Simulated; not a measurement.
## Electronic structure of BeS in real space

The calculation's input:

```
crystal:
  lattice:
    - [0.0, 2.4189899955, 2.4189899955]
    - [2.5883192952, 0.0, 2.4189899955]
    - [2.5883192952, 2.4189899955, 0.0]
  atoms:
    - { symbol: Be, position: [0.0152129608, -0.0152129608, -0.0152129608] }
    - { symbol: S, position: [0.7457235812, 0.7542764188, 0.7542764188] }
basis:
  ecutwfc: 520.0
kpoints:
  mp_grid: { grid: [8, 8, 8] }
hamiltonian:
  xc: pbesol
scf:
  occupations: { method: gaussian, width: 0.05 }
output:
  forces: true
  stress: true
  eigenvalues: true
  write_density: true
  write_potential: true
  elf: true
  volumetric_format: npy
```

Launched as:

```sh
dft run input.yaml --threads 1 --pin off --max-ram 2048MiB --backend cpu --events-out ev --progress --plain --runs-dir out
```

Below, planes, directions and counts refer to the conventional cell (a = 3.42 Å, b = 3.42 Å, c = 5.18 Å, α = 90.00°, β = 90.00°, γ = 90.00°).

Space group Imm2; changed on purpose from its base cell (mode 4 frozen in at -0.074 Å, normal strain along x +0.0700); not relaxed (largest force 0.7 eV/Å); computed pressure about −5 GPa in this cell.

These are results of an electronic-structure code, DFT PBEsol, scalar-relativistic, plane waves, PAW, not measurements.

In a PAW calculation such maps are meaningful between the atoms, not at the nuclei.

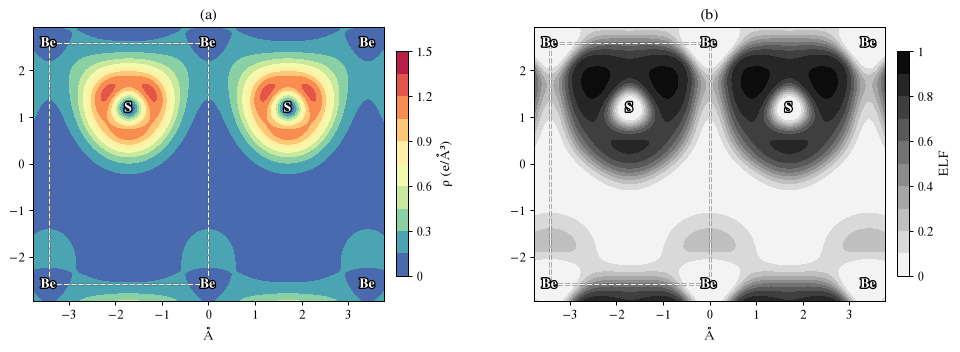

Figure 1. (a) valence pseudo-density; (b) ELF on the (100) plane of the conventional cell.

> What does the map show?

Atoms in the plane: Be and S. Be–S (2.21 Å): ρ at the midpoint is about 0.56 e/Å³; the ELF peaks at about 0.95 between the atoms: a polar covalent bond. Between the atoms the lowest density in this plane is 0.02 e/Å³.

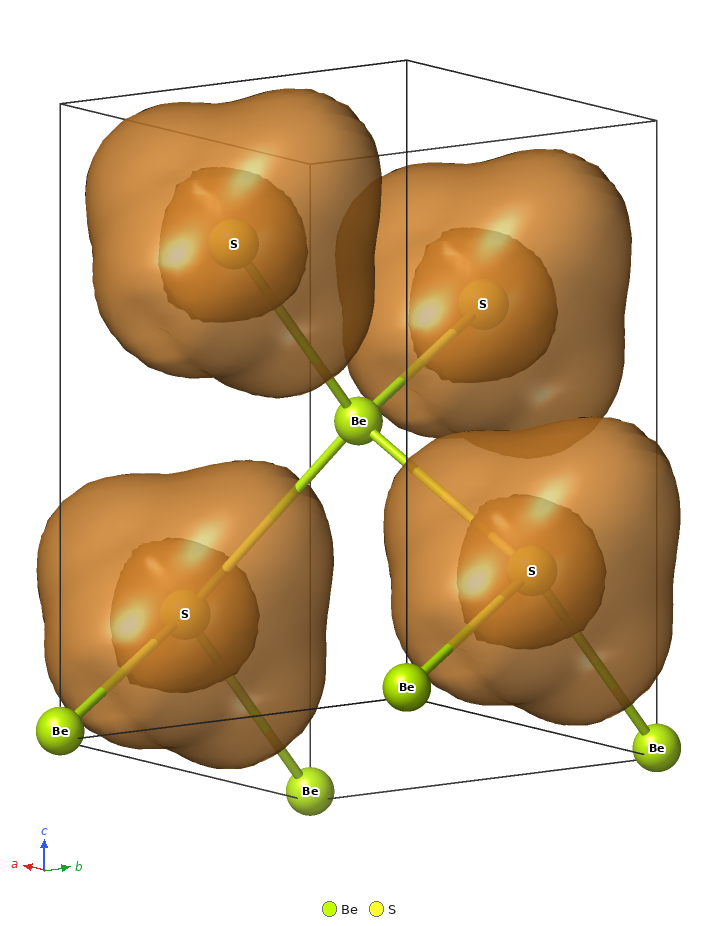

Figure 2. Isosurface of the electron localisation function at 0.75 (orange), seen at an oblique angle. Core shells and regions of very low density are left out. Sticks mark near contacts.

> What do the ELF domains correspond to?

At this value the surface marks out two regions wrapped around S (the valence shell of each), counted in one cell of 4 atoms. Regions shared between cells count once.


Be–S (2.09 Å): the ELF peaks at about 0.95 between the atoms; a polar covalent bond.

> Does the calculation give a band gap?

It is gapped, with a Kohn–Sham gap of 2.5 eV on the k-point mesh (the band edges may lie off the mesh, which would make the gap smaller).

The PBEsol single point behind this (2 atoms in its input) needed 3.3 s of wall time on one thread of Arm Neoverse V2, with a peak memory of 0.31 GiB. The host was shared, so the time is rough. The program was a development build.
